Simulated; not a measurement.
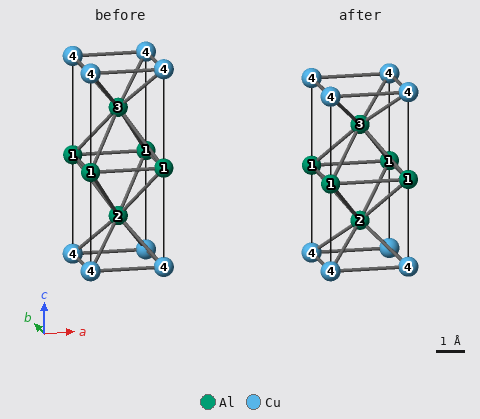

The structure of crystalline Al₃Cu (set up in P4/mmm) before (left) and after (right) a relaxation, at one scale.

Style: ball-and-stick. Shown: the cell of the calculation, slightly off an axis.

Case: relaxed kmesh: [4, 4, 2] Gamma-centred.

Computed with DFT r2SCAN, scalar-relativistic, plane waves, PAW. Settings: plane-wave cutoff 500 eV; k-point mesh 4 × 4 × 2; occupations gaussian; smearing width 0.1 eV; no spin polarisation; cell and atoms relaxed; force threshold 0.01 eV/Å; at most 60 steps.

### What changed between the two?

The largest moves relative to the cell, 0.005 Å, are those of Al2 and Al3. Al3 goes along +c. Cu stays in place. The drawn cell changes as follows: a = b 2.778 → 2.953 Å (+6.3 %), c 7.513 → 6.633 Å (−11.7 %); the volume changes by −0.3 %. Near-neighbour distances that change, for instance: Al2–Al3 3.398 → 2.989 Å, Al1–Al1 2.778 → 2.953 Å, Cu4–Cu4 2.778 → 2.953 Å, Al1–Al2 2.845 → 2.771 Å. The space group stays P4/mmm (No. 123). The energy falls by 53.7 meV per atom in 8 accepted moves (10 points after the start). Largest force component: 0.41 eV/Å at the start, 0.0055 eV/Å at the end. The pressure goes from 0.56 to 0.02 GPa. The line search rejected the trial step at point 5 of the run, counted from 0. The SCF was repeated once at an unchanged geometry on a basis and grid sized afresh for the cell, which shifted the energy by 0.1 meV per atom at most.

Limits of the set-up: the k-point mesh may be coarse for a cell with partly filled bands.

The r2SCAN cell relaxation behind this (4 atoms in its input) took 93 s of wall time on one thread of Intel Xeon at 2.5 GHz (Skylake/Cascade Lake), with a peak memory of 0.5 GiB. The command was `dft run input.yaml --threads 1 --pin off --max-ram 2560MiB --backend cpu --events-out ev --progress --plain --runs-dir out`. The host was shared, so the time is rough. The program was a development build.
